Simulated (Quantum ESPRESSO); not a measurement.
**Energy of Yb along an even scaling of the cell**

System: Yb (Fm-3m, 1 atom in the cell).
Method: Kohn-Sham DFT of a periodic cell, PBEsol, SSSP 1.3 efficiency PBE, spin-polarised (Quantum ESPRESSO 7.5).

The 7 runs differ only in the geometry, by an even scaling of the cell at fixed fractional positions. The structure derives from an entry of the Crystallography Open Database.

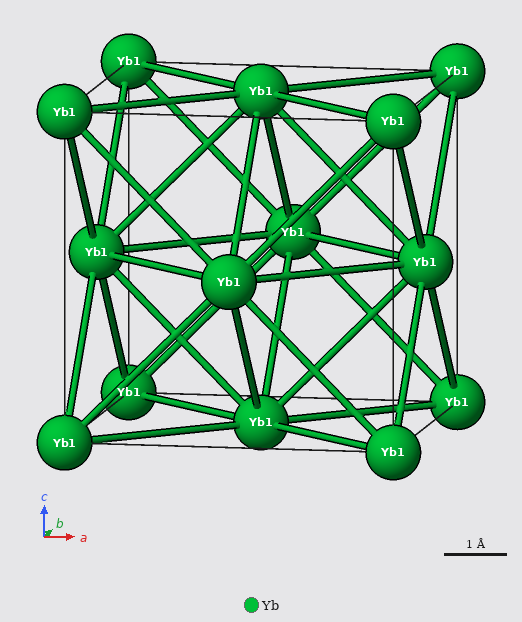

Figure 1. The structure of run 4 (ball-and-stick view of the cell 4 times as large as that of the calculation, set on its symmetry axes, seen slightly off an axis; atoms are numbered from 1 in the order of the input). An atom can appear more than once, as a periodic image.

### The input of run 4
```
&CONTROL
  calculation = 'scf'
  prefix = 'pwscf'
  outdir = './tmp'
  pseudo_dir = './pseudo'
  tprnfor = .true.
  tstress = .true.
  disk_io = 'low'
/
&SYSTEM
  ibrav = 0
  nat = 1
  ntyp = 1
  ecutwfc = 55
  ecutrho = 440
  nbnd = 22
  input_dft = 'pbesol'
  occupations = 'smearing'
  smearing = 'fd'
  degauss = 0.00367493
  nspin = 2
  starting_magnetization(1) = 0.0417
/
&ELECTRONS
  conv_thr = 2d-10
  electron_maxstep = 120
  mixing_beta = 0.3
/
ATOMIC_SPECIES
Yb   173.0540 Yb.paw.z_24.atompaw.wentzcovitch.v1.2.upf
CELL_PARAMETERS angstrom
   0.0000000000    2.7431000000    2.7431000000
   2.7431000000    0.0000000000    2.7431000000
   2.7431000000    2.7431000000    0.0000000000
ATOMIC_POSITIONS crystal
Yb     0.0000000000    0.0000000000    0.0000000000
K_POINTS automatic
8 8 8 0 0 0
```

### File pp_density.in of run 4
```
&INPUTPP
  prefix = 'pwscf'
  outdir = './tmp'
  filplot = 'density.dat'
  plot_num = 0
/
&PLOT
  nfile = 1
  filepp(1) = 'density.dat'
  iflag = 3
  output_format = 6
  fileout = 'density.cube'
/
```

### File pp_potential.in of run 4
```
&INPUTPP
  prefix = 'pwscf'
  outdir = './tmp'
  filplot = 'potential.dat'
  plot_num = 11
/
&PLOT
  nfile = 1
  filepp(1) = 'potential.dat'
  iflag = 3
  output_format = 6
  fileout = 'potential.cube'
/
```

### File pp_spin.in of run 4
```
&INPUTPP
  prefix = 'pwscf'
  outdir = './tmp'
  filplot = 'spin.dat'
  plot_num = 6
/
&PLOT
  nfile = 1
  filepp(1) = 'spin.dat'
  iflag = 3
  output_format = 6
  fileout = 'spin.cube'
/
```

Command:
```bash
OMP_NUM_THREADS=1 mpirun -n 2 pw.x -nk 2 -in pw.in > pw.out
OMP_NUM_THREADS=1 mpirun -n 1 pp.x -in pp_density.in > pp_density.out
OMP_NUM_THREADS=1 mpirun -n 1 pp.x -in pp_potential.in > pp_potential.out
OMP_NUM_THREADS=1 mpirun -n 1 pp.x -in pp_spin.in > pp_spin.out
```

Run 5 has the same physical settings and fractional positions; its lattice vectors (Å) are:
```
   0.000000    2.761267    2.761267
   2.761267    0.000000    2.761267
   2.761267    2.761267    0.000000
```

### Results, with one run withheld

| run | volume per atom (Å³) | free energy per atom, from the lowest run given (meV) | pressure (GPa) |
| --- | --- | --- | --- |
| 1 | 38.805 | 0.00 | −3.50 |
| 2 | 39.630 | 18.42 | −3.65 |
| 3 | 40.456 | 37.79 | −3.83 |
| 4 | 41.281 | 57.92 | −4.00 |
| 5 | 42.107 | ? | ? |
| 6 | 42.933 | 100.22 | −4.38 |
| 7 | 43.758 | 122.21 | −4.34 |

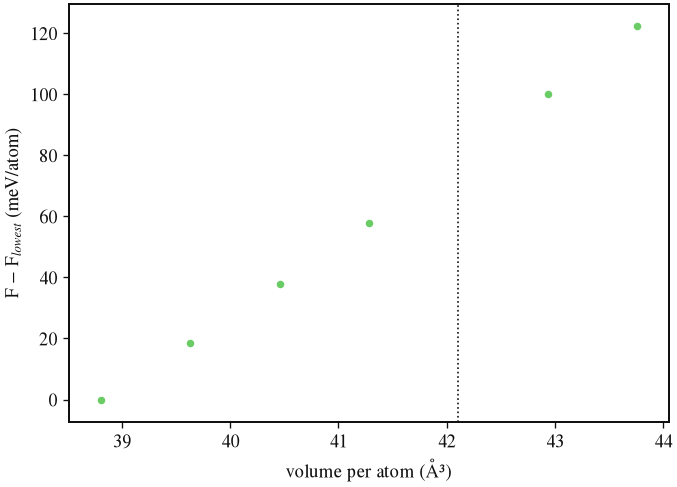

Figure 2. Free energy per atom of the runs given; the dotted line marks run 5.

What should run 5 give?

A cubic polynomial in V^(−2/3) (the Birch–Murnaghan form), fitted to the 6 runs given, misses them by at most 0.01 meV per atom. With x = V^(−2/3) − 0.08399 Å⁻², it reads F = 53.007 − 18072 x + 5.5357e+05 x² − 1.4482e+06 x³ (meV per atom). At run 5 it gives 78.76 meV per atom, and the run itself gives 78.77. The slope of the fit gives a pressure −dF/dV of −4.11 GPa there, and the run prints −4.19 GPa. The two needn't agree exactly: the fit is approximate, and the printed stress carries an error of its own. The fit has no minimum inside this range.

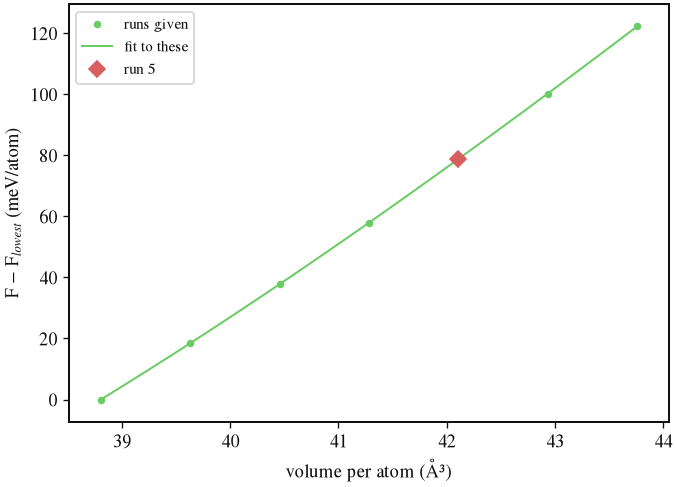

Figure 3. The fit and the withheld run.

### Some lines of the output (run 5)
```
[...]
     total energy              =   -1002.44717112 Ry
     total energy              =   -1002.44710956 Ry
     total energy              =   -1002.44712237 Ry
     total energy              =   -1002.44720629 Ry
     total energy              =   -1002.44720504 Ry
     total energy              =   -1002.44720646 Ry
     total energy              =   -1002.44720722 Ry
     total energy              =   -1002.44720729 Ry
     total energy              =   -1002.44720730 Ry
     the Fermi energy is     9.2111 ev
!    total energy              =   -1002.44720731 Ry
     The total energy is F=E-TS. E is the sum of the following terms:
     Computing stress (Cartesian axis) and pressure
          total   stress  (Ry/bohr**3)                   (kbar)     P=      -41.93
```

Notes: Further notes kept with the run: potentials made for another functional. Points of doubt noted for this run: potentials made for another functional.

Run times: 7 timed runs behind this (PBEsol single point) took 98 s to 3.1 min of wall time each (median 2.2 min), on 2 MPI ranks of Arm Neoverse V2. The hosts were shared, so the times are rough.
